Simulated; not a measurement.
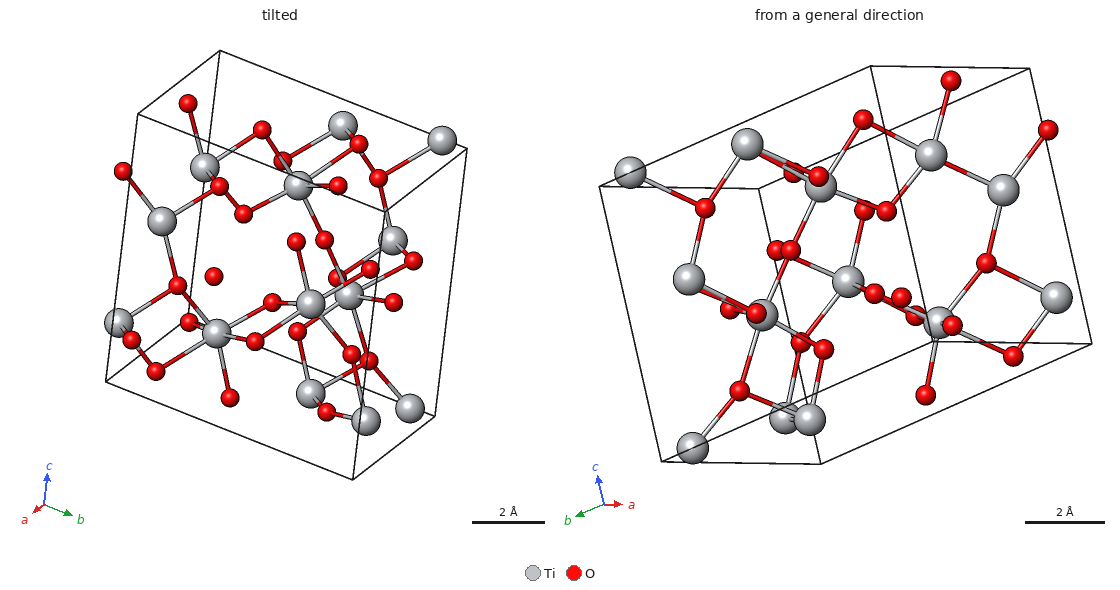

The figure gives a ball-and-stick picture of the atoms, viewed slightly off an axis and from a general direction. Thin lines show the supercell, with boundary atoms drawn in all their periodic places. The host is TiO$_{2}$, in a cell of 30 sites, and the cell carries a charge of -4.

### Where does the cell differ from the host, and how?

A titanium vacancy. Around the empty site lie six O at about 2.0 to 2.3 Å.

Setup: unnamed code, DFT PBEsol, scalar-relativistic, plane waves, PAW; wavefunction cutoff 420 eV, a 2×2×2 k-point grid, Gaussian smearing of 0.02 eV, collinear spins.

### Does a spin moment come with the defect?

No net moment in this solution.

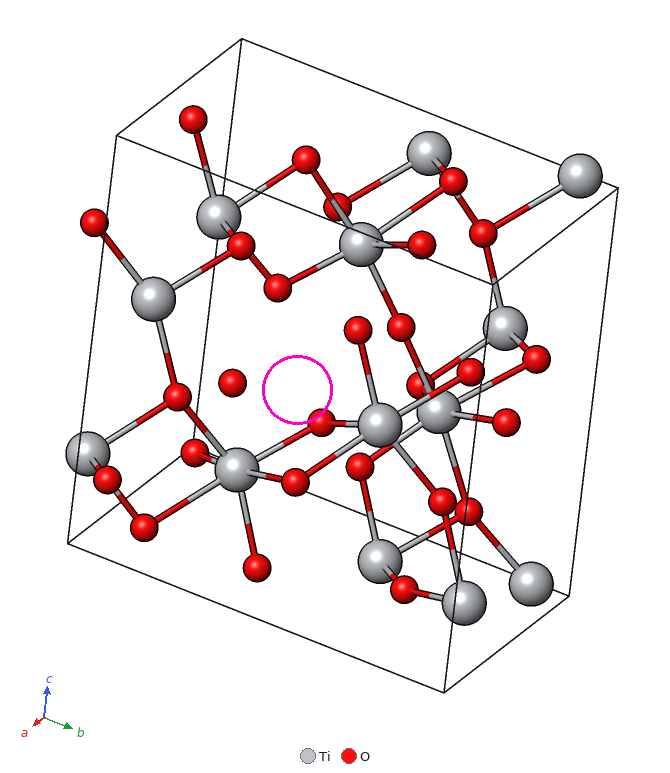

The same cell with a ring at the defect's site.

The atoms were relaxed in the host's cell with DFT PBEsol, scalar-relativistic, plane waves, PAW.

The PBEsol relaxation behind this (29 atoms in its input) took 43 s (wall time) on 8 threads of Arm Neoverse V2, with a peak memory of 1.8 GiB. The machine was shared, so the time is rough. The program was a development build.
